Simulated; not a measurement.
CrBr2. A set of calculations on one system.

Space group P4_2/mnm; spin-polarised. Net moment 8.0 μB in the 6-atom cell of the calculation; other magnetic orders weren't tried. The cell comes from a database of computed structures, not from a measurement.

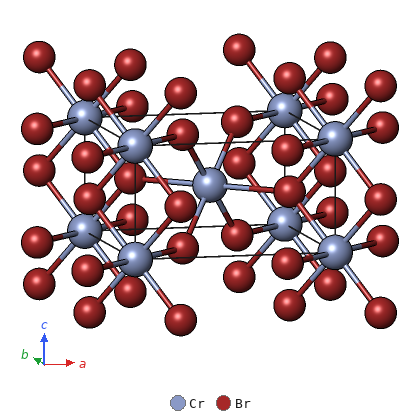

The conventional cell.

```
CELL_PARAMETERS angstrom
6.74199 0.00000 0.00000
0.00000 6.74199 0.00000
0.00000 0.00000 3.74806
ATOMIC_POSITIONS crystal
Cr 0.00000 0.00000 0.00000
Cr 0.50000 0.50000 0.50000
Br 0.31802 0.31802 0.00000
Br 0.68198 0.68198 0.00000
Br 0.18198 0.81802 0.50000
Br 0.81802 0.18198 0.50000
```

The calculation used DFT r2SCAN, scalar-relativistic, plane waves, PAW.

Core electrons are frozen (PAW), so the maps are meaningful between the atoms, not at the nuclei.

### 1. Bonding charge

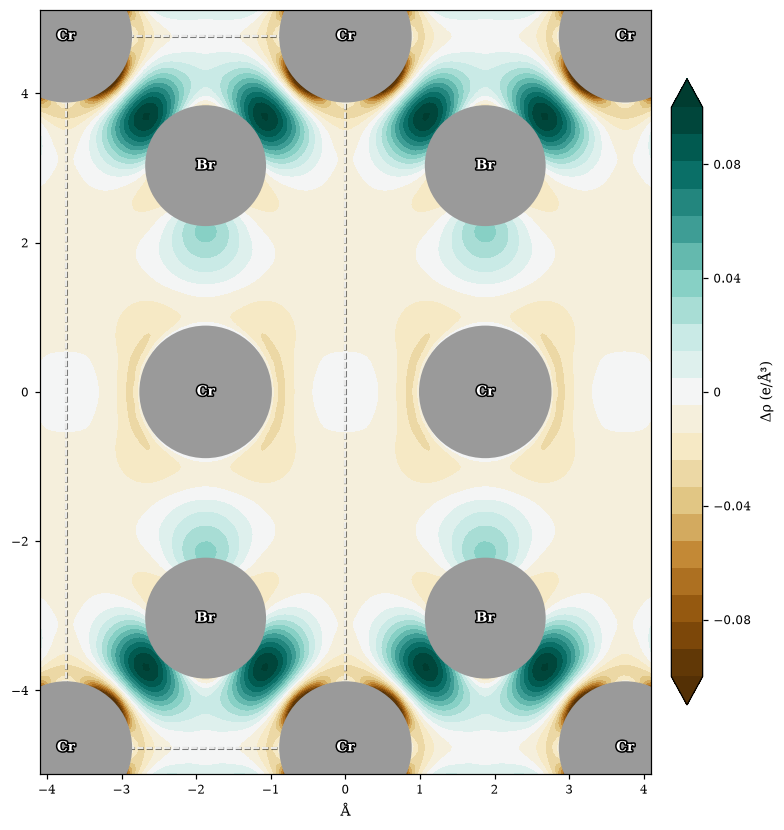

Density of the crystal less the sum of free-atom densities: a map on the (110) plane of the conventional cell, with grey discs over the atomic cores. Cores are masked to 0.9 Å (Cr) and 0.8 Å (Br).

> What does the deformation density say about the bonding?

Br–Cr (2.55 Å): Δρ is +0.07 e/Å³ at the midpoint.
- Over the whole cell, outside the masked cores, the largest gain, 0.1 e/Å³, lies 1.0 Å from a bromine nucleus and 1.5 Å from a chromium one, and the largest loss lies at the edge of the masked core of Cr.
- The rearranged charge, half the integral of |Δρ|, is about 0.19 e an atom.
- Bader charges: Cr +1.25 and Br −0.63 e.

### 2. States by energy

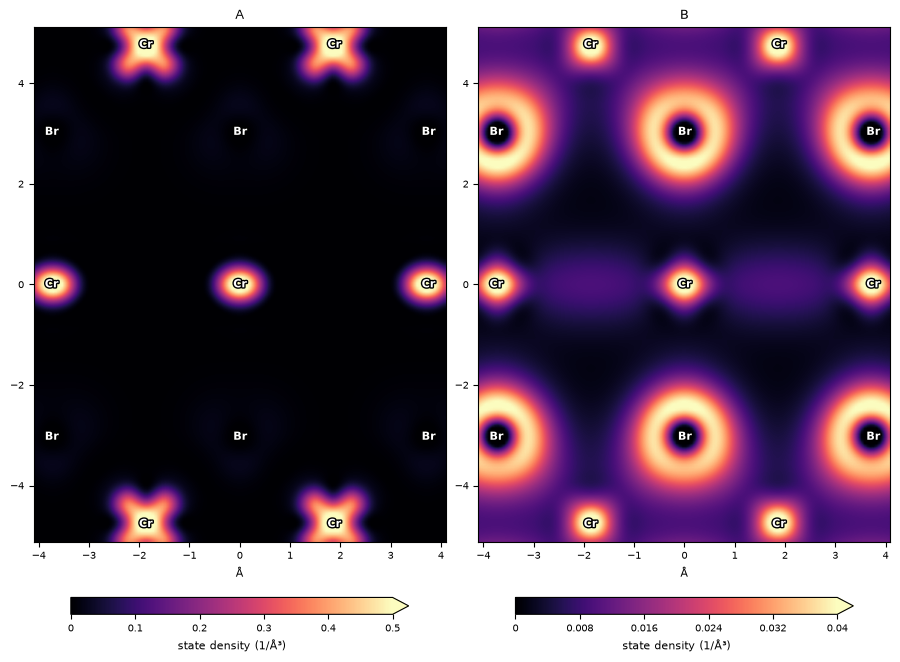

CrBr2: densities of the states in two energy windows, on the (11̄0) plane of the conventional cell.

> The windows, about the valence-band maximum, are −6.3 to −4.2 eV and +0.8 to +1.4 eV. Which panel shows which?

Panel A: +0.8 to +1.4 eV, the bottom of the conduction band, mainly Cr 3d (65 %) and Br 4p (30 %).
Panel B: −6.3 to −4.2 eV, the lower third of the upper valence band, mainly Br 4p (85 %) and Cr 3d (10 %).
The characters are Löwdin shares on a minimal set of atomic orbitals.

### 3. Change of volume

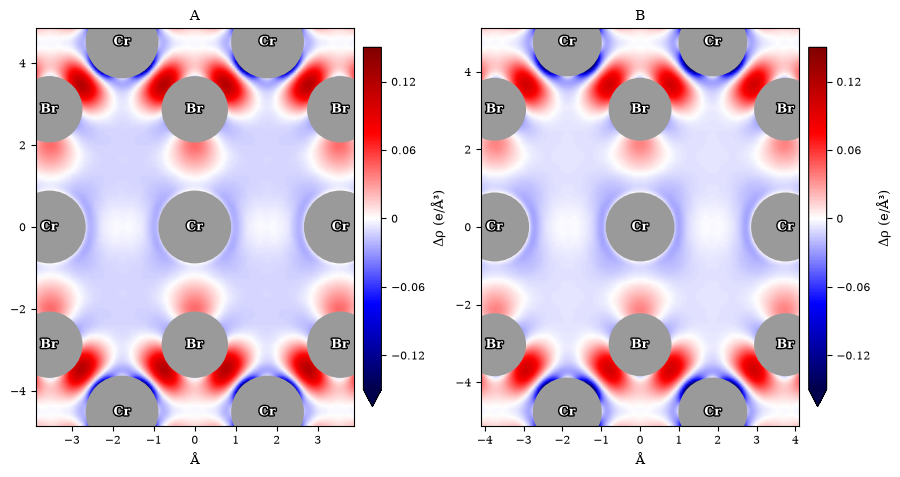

CrBr2: deformation density on the (11̄0) plane of the conventional cell at two volumes, with the same fractional coordinates and one colour scale. Grey discs cover the cores.

> How do the two volumes compare, and how does the bonding charge respond?

B is the larger cell: A has 85 % of the volume of B. From B to A, Br–Cr goes from 2.55 to 2.42 Å, and Δρ at its midpoint from +0.07 to +0.08 e/Å³. The pressure is −0.6 GPa in B and 8.9 GPa in A. Bader charges in B: Cr +1.25 and Br −0.63 e; in A: Cr +1.22 and Br −0.61 e. The rearranged charge is 0.19 e an atom in B and 0.18 e in A. The net moment is 8.00 μB a cell in B and 8.00 μB in A. The scaled cell isn't relaxed: forces reach 1.1 eV/Å.

### 4. Moving an atom

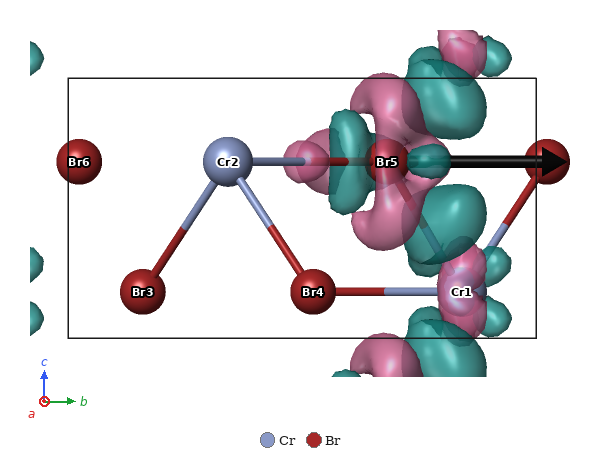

Br5 was moved by 0.15 Å along [0 1 0] in the axes of the cell drawn (arrow, not to scale). Change of the density less the rigid motion of the neutral atom's own density: teal surfaces at +0.006 and pink ones at −0.006 e/Å³, in the cell of the calculation (origin moved) seen along the a axis.

> How do the electrons respond beyond following the atom?

About 0.08 e is rearranged in the cell. Outside the cores the largest gain, 0.02 e/Å³, lies 1.3 Å from a chromium nucleus and 1.3 Å from a bromine one, and the largest loss lies at the edge of the masked core of Br.

> How much does the computed force on the atom change?

The force on it changes by 0.57 eV/Å along the move, against it: a stiffness of about 3.8 eV/Å² for this sublattice shift.

### 5. Doping

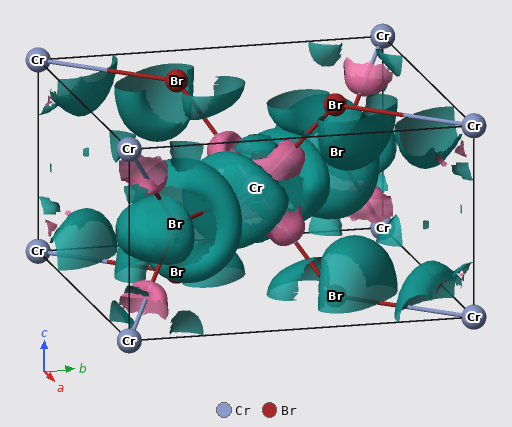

Where the hole sits when 0.1 electron is taken from the 6-atom cell of the calculation (uniform compensating background, atoms fixed); the change of density for each carrier, counted positive where the carrier is: teal surfaces at +0.008 and pink ones at −0.008 1/Å³, in the conventional cell seen slightly off an axis (the regions close to the nuclei are left out). Cores are masked to 0.9 Å (Cr) and 0.8 Å (Br).

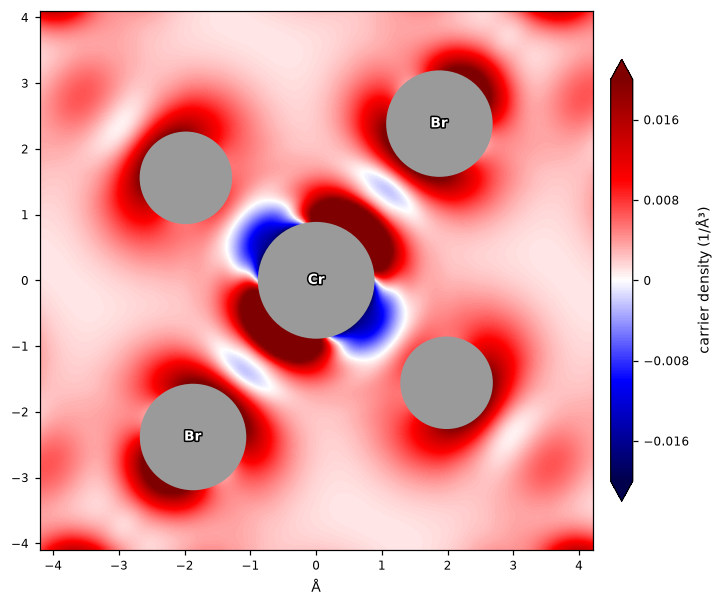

Second picture: a map on the (111) plane of the conventional cell, with grey discs over the atomic cores.

> Describe the change of density.

Summed over atomic cells sized by the Bader volumes, the hole divides as Br about 65 % and Cr about 35 %; the most favoured element is Cr, which fills 15 % of the volume.
- Over the whole cell, outside the cores, it is densest at the edge of the masked core of Cr.
- Screening moves a further 0.1 e the other way for each carrier.
- These are shares of the net change, screening included; the states that take the carrier can be more concentrated.
- The cell's moment goes from 8.00 to 7.90 μB.

### 6. Putting it together

Charge passes from Cr (Pauling electronegativity 1.66) to Br (2.96), the direction that the scale predicts; the Bader charges fall short of whole formal charges, as they usually do. The hole favours Cr (35 % of it on 15 % of the volume), in line with the top of the valence band, which is mainly Cr 3d. A carrier enters the states at the band edge, and screening then spreads part of it over the cell. The two pressures give a mean stiffness −ΔP/Δln V of about 59 GPa over this range, with the atoms held at their fractional positions.

Timing: 5 timed runs behind this (inputs of 6 atoms) took 10 to 86 s of wall time each (median 35 s), on 2 threads of Intel Xeon 6975P-C (Granite Rapids). Launch command: `dft run input.yaml --threads 2 --pin off --max-ram 4096MiB --backend cpu --events-out ev --progress --plain --runs-dir out`. The hosts were shared, and the program was a development build.
